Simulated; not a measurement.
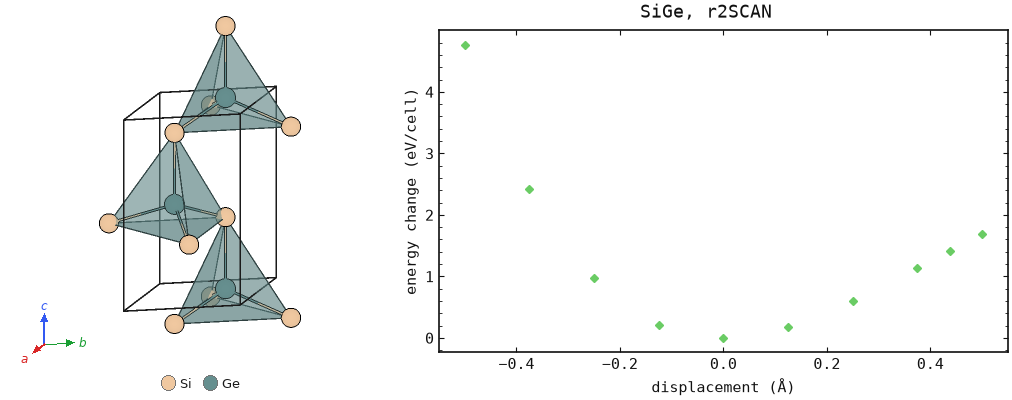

The figure shows the energy change against displacement for SiGe, space group P6_3mc (No. 186). The cell is drawn beside the plot.

Structure:
```
CELL_PARAMETERS angstrom
3.90445 0.00000 0.00000
-1.95223 3.38135 0.00000
0.00000 0.00000 6.45078
ATOMIC_POSITIONS crystal
Si 0.66667 0.33333 0.87461
Si 0.33333 0.66667 0.37461
Ge 0.66667 0.33333 0.50039
Ge 0.33333 0.66667 0.00039
```

Method: all atoms of one element of a crystal moved along a line, all else fixed, by plane-wave density functional theory with PAW datasets, free energies less that of the undisturbed cell, pressure positive in compression; scalar-relativistic. Level: r2SCAN, no spin polarisation.

wave cutoff 500 eV; k mesh 12×12×4; occupations Gaussian; smearing width 0.05 eV; k shift (0, 0, 0) (mesh steps); start as given; moved element Si; direction (0, 0, 1) (Cartesian unit vector).

From this curve and the settings, what does the calculation give for the force along the direction (sum over moved atoms), pressure and gap on the k mesh at the same points?

The force along the direction (sum over moved atoms) goes from 23.3 eV/Å at displacement −0.5000 Å to −4.2 eV/Å at 0.5000 Å, not monotonically, with a low of −4.4 eV/Å at 0.3750 Å, and changes sign near 0.00 Å. The pressure goes from 13.6 GPa at displacement −0.5000 Å to 3.9 GPa at 0.5000 Å, not monotonically, with a low of 0.0 GPa at 0.0000 Å. The gap on the k mesh is closed at 7 of the 10 points and is largest, 0.661 eV, at 0.0000 Å.

| displacement (Å) | force along the direction (sum over moved atoms) (eV/Å) | pressure (GPa) | gap on the k mesh (eV) |
| --- | --- | --- | --- |
| −0.5000 | 23.3 | 13.6 | 0.000 |
| −0.3750 | 14.9 | 6.3 | 0.000 |
| −0.2500 | 8.5 | 2.2 | 0.000 |
| −0.1250 | 3.7 | 0.4 | 0.323 |
| 0.0000 | 0.0 | 0.0 | 0.661 |
| 0.1250 | −2.7 | 0.6 | 0.074 |
| 0.2500 | −4.0 | 1.7 | 0.000 |
| 0.3750 | −4.4 | 2.9 | 0.000 |
| 0.4375 | −4.4 | 3.4 | 0.000 |
| 0.5000 | −4.2 | 3.9 | 0.000 |

Limits of the calculation: gap closes along the scan on a mesh chosen for the insulator; reference crystal is not relaxed.

Time and hardware: 10 of the runs behind this (r2SCAN single point; inputs of 4 atoms) took 19 to 35 s of wall time each (median 25 s), on 1 to 2 threads of AMD EPYC (Zen 3) or Intel Xeon at 2.5 GHz (Skylake/Cascade Lake). Launch command of the longest: `dft run input.yaml --threads 1 --pin off --max-ram 2560MiB --backend cpu --events-out ev --progress --plain --runs-dir out`. The hosts were shared, and the program was a development build.
